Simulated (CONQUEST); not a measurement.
# Energy of BaO along an even scaling of the cell

System: BaO (Fm-3m, 4 atoms in the cell).
Method: Kohn-Sham DFT of a periodic cell, PBEsol, PseudoDojo NC PBEsol, no spin polarisation (CONQUEST 1.3).

The 7 runs differ only in the geometry, by an even scaling of the cell at fixed fractional positions. The structure derives from an entry of the Crystallography Open Database.

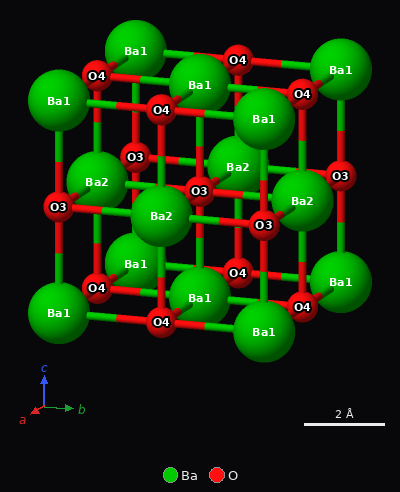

Figure 1. The structure of run 4 (ball-and-stick view of the cell 2 times as large as that of the calculation, set on its symmetry axes, seen slightly off an axis; atoms are numbered from 1 in the order of the input). An atom can appear more than once, as a periodic image.

## Input of run 4
```
IO.Title BaO
IO.Coordinates coords.dat
IO.FractionalAtomicCoords T
IO.Iprint 2
IO.Iprint_init 1
General.NumberOfSpecies 2
General.PseudopotentialType hamann
AtomMove.TypeOfRun static
AtomMove.FullStress T
Grid.PointsAlongX 48
Grid.PointsAlongY 48
Grid.PointsAlongZ 60
DM.SolutionMethod diagon
Diag.MPMesh T
Diag.GammaCentred T
Diag.MPMeshX 7
Diag.MPMeshY 7
Diag.MPMeshZ 5
Diag.kT 0.00183747
minE.SCTolerance 1e-6
SC.MaxIters 100
IO.AtomChargeOutput T
%block ChemicalSpeciesLabel
1 137.330 Ba
2 16.000 O
%endblock
```

Command:
```bash
OMP_NUM_THREADS=1 Conquest
```

Lattice vectors (Å) and fractional positions of run 4:
```
   3.889087    0.000000    0.000000
   0.000000    3.889087    0.000000
   0.000000    0.000000    5.500000
Ba  0.000000  0.000000  0.000000
Ba  0.500000  0.500000  0.500000
O   0.000000  0.000000  0.500000
O   0.500000  0.500000  0.000000
```

Run 3 has the same physical settings and fractional positions; its lattice vectors (Å) are:
```
   3.862985    0.000000    0.000000
   0.000000    3.862985    0.000000
   0.000000    0.000000    5.463086
```

## Results, with one run withheld

```tsv
run	volume per atom (Å³)	free energy per atom, from the lowest run given (meV)	pressure (GPa)	gap on the mesh (eV)
1	19.549	35.15	7.62	1.47
2	19.965	18.13	5.42	1.57
3	20.381	?	?	?
4	20.797	1.38	1.34	1.74
5	21.213	0.00	−0.29	1.81
6	21.629	2.98	−2.04	1.88
7	22.045	9.87	−3.27	1.94
```

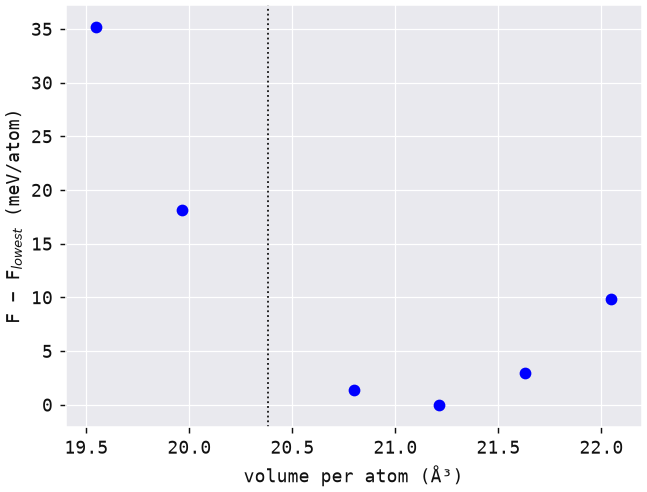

Figure 2. Free energy per atom of the runs given; the dotted line marks run 3.

What should run 3 give?

A cubic polynomial in V^(−2/3) (the Birch–Murnaghan form), fitted to the 6 runs given, misses them by at most 0.13 meV per atom. With x = V^(−2/3) − 0.13207 Å⁻², it reads F = 0.95298 + 1725.1 x + 7.3249e+05 x² + 1.1788e+06 x³ (meV per atom). At run 3 it gives 7.13 meV per atom, and the run itself gives 7.13. The slope of the fit gives a pressure −dF/dV of 3.23 GPa there, and the run prints 3.24 GPa. The fit has its minimum at 21.118 Å³ per atom, where V d²F/dV² gives 84.1 GPa: the bulk modulus at this level, since symmetry fixes the shape and the positions. The gap on the mesh goes, without turning, from 1.47 eV in run 1 to 1.94 eV in run 7; run 3 has 1.66 eV. These are gaps of this functional on this mesh, which can miss the band edges; they aren't the measured gap.

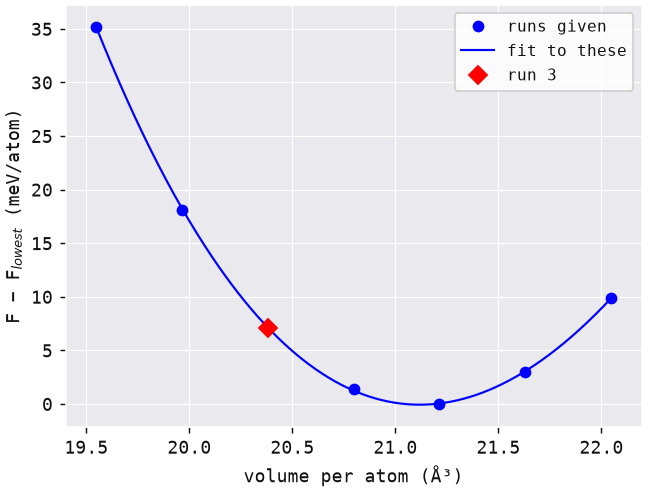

Figure 3. The fit and the withheld run.

## Some lines of the output (run 3)
```
[...]
      Using Fermi-Dirac smearing
          DFT Total Energy                 :       -89.016925031243773 Ha
          Free Energy (E-TS)               :       -89.447753959912447 Ha
          DFT Total Energy                 :       -88.902812186454042 Ha
          DFT Total Energy                 :       -89.339656076954952 Ha
          Free Energy (E-TS)               :       -89.353739871744082 Ha
          DFT Total Energy                 :       -89.293799173636245 Ha
          DFT Total Energy                 :       -89.340245709695665 Ha
          DFT Total Energy                 :       -89.340260118542361 Ha
          DFT Total Energy                 :       -89.340266826384550 Ha
          DFT Total Energy                 :       -89.340267287844881 Ha
          DFT Total Energy                 :       -89.340267295032405 Ha
      |* DFT total energy        =       -89.340267295032405 Ha
    force: Average pressure:      3.23779929 GPa
```

Notes: With a small basis of atomic orbitals these values can differ much from converged plane-wave results.

Cost: 7 timed runs behind this (PBEsol equation of state) needed 3.1 to 4.3 min of wall time each (median 3.5 min), on one thread of Intel Xeon Platinum 8259CL (Skylake/Cascade Lake). The hosts were shared, so the times are rough.
